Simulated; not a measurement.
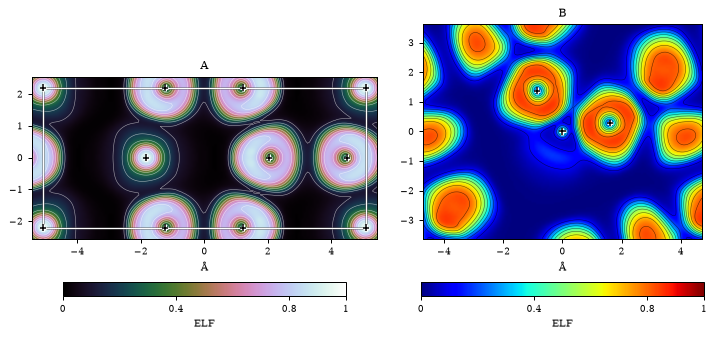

The ELF of 2 systems, each on a plane through atoms (crosses mark nuclei in the plane).

These are results of Kohn-Sham DFT of a periodic cell, PBE, built-in PAW, not measurements.

System 1: CuO2, the (100) plane of the conventional cell. Space group Cmcm; a cell that goes back to a database of computed crystals (as listed there, or changed since), not necessarily the ambient phase.

```
Cu O
1.0
     2.79963    0.00000    0.00000
     0.00000   10.17496    0.00000
     0.00000    0.00000    4.40839
Cu O
4 8
Direct
  0.00000 0.84043 0.75000
  0.50000 0.34043 0.75000
  0.00000 0.15957 0.25000
  0.50000 0.65957 0.25000
  0.00000 0.21836 0.75000
  0.50000 0.71836 0.75000
  0.00000 0.78164 0.25000
  0.50000 0.28164 0.25000
  0.00000 0.45972 0.75000
  0.50000 0.95972 0.75000
  0.00000 0.54028 0.25000
  0.50000 0.04028 0.25000
```

System 2: SiO2, the (111) plane of the conventional cell. Space group P4₃2₁2; a cell that goes back to a database of computed crystals (as listed there, or changed since), not necessarily the ambient phase.

Question: Match each panel to its system.

Answer: Panel A is system 1, CuO2: the plane holds Cu and O. Panel B is system 2, SiO2: the plane holds Si and O. Si–O (1.62 Å): the ELF peaks at about 0.85 between the atoms, as expected for a polar covalent bond.

Run times: of two timed runs behind this (PBE cell relaxation; inputs of 6 to 12 atoms), the shorter needed 72 s of wall time and the longer 2.1 min, on 2 to 4 threads of AMD EPYC 7R43 (Zen 3) or Arm Neoverse V1. Launch command of the longer: `dft run input.yaml --threads 2 --pin off --max-ram 5632MiB --backend cpu --events-out ev --progress --plain --runs-dir out`. The hosts were shared with other jobs. The program was a development build.
